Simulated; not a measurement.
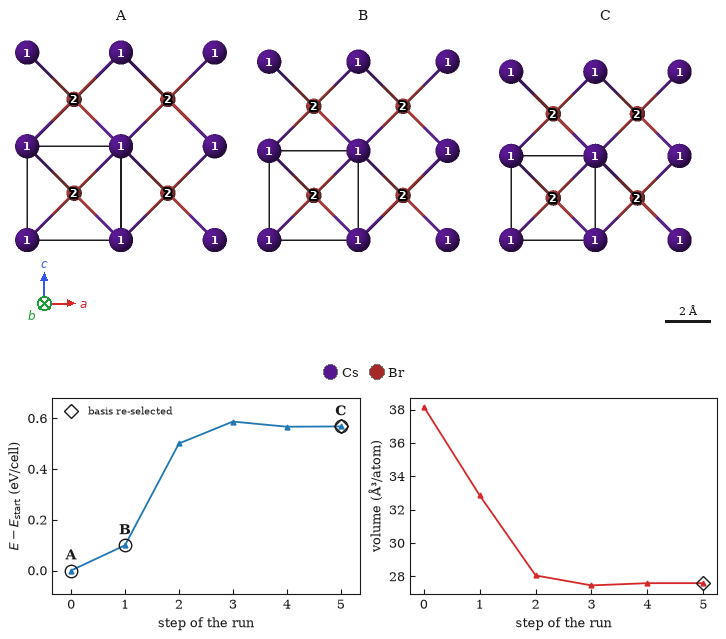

Frames of a relaxation of solid CsBr (set up in Pm-3m), marked on the history of the run. The picture is a ball-and-stick view of the cell of the calculation, repeated 2 × 1 × 2 with one cell outlined, seen along the b axis.

Case: relaxed at 12 GPa.

These are results of DFT PBEsol, scalar-relativistic, plane waves, PAW, not measurements.

The input:
```yaml
crystal:
  lattice:
    - [4.2421675969, 0.0, 0.0]
    - [0.0, 4.2421675969, 0.0]
    - [0.0, 0.0, 4.2421675969]
  atoms:
    - { symbol: Cs, position: [0.0, 0.0, 0.0] }
    - { symbol: Br, position: [0.5, 0.5, 0.5] }
basis:
  ecutwfc: 420
kpoints:
  mp_grid: { grid: [6, 6, 6] }
hamiltonian:
  xc: pbesol
scf:
  occupations: { method: fixed }
output:
  forces: true
  stress: true
  eigenvalues: true
relax:
  adjacent_minimum: "off"
  f_tol: 0.001
  max_steps: 60
  cell: { stress_tol: 0.02, p_target: 12.0 }
```

Command:
```bash
dft run input.yaml --threads 1 --pin off --max-ram 1228MiB --backend cpu --events-out ev --progress --plain --runs-dir out
```

Describe the path.

No atom moves by more than 0.005 Å relative to the cell. The volume changes by −27.7 %, with a = b = c 4.242 → 3.807 Å (−10.2 %). Near-neighbour distances that change, for instance: Cs1–Br2 3.674 → 3.297 Å. The space group stays Pm-3m (No. 221). The energy rises by 0.568 eV per cell of the calculation in 4 accepted moves (5 points after the start). With the target pressure of 12 GPa, the enthalpy E + pV changes by −1.016 eV per cell of the calculation. All forces vanish by symmetry, so only the cell relaxes. Pressure: 0.00 GPa at the start and 11.99 GPa at the end. The SCF was repeated once at an unchanged geometry on a basis and grid sized afresh for the cell, which shifted the energy by 1.1 meV per cell of the calculation at most. Cost: 4 s on 1 thread of Intel(R) Xeon(R) 6975P-C (Granite Rapids) (shared host), peak memory 0.35 GiB. Energy changes below include the shifts from bases selected anew. From step 0 to 1: volume −13.9 %, energy +99.4 meV per cell of the calculation. From step 1 to 5: volume −16.0 %, energy +0.469 eV per cell of the calculation.
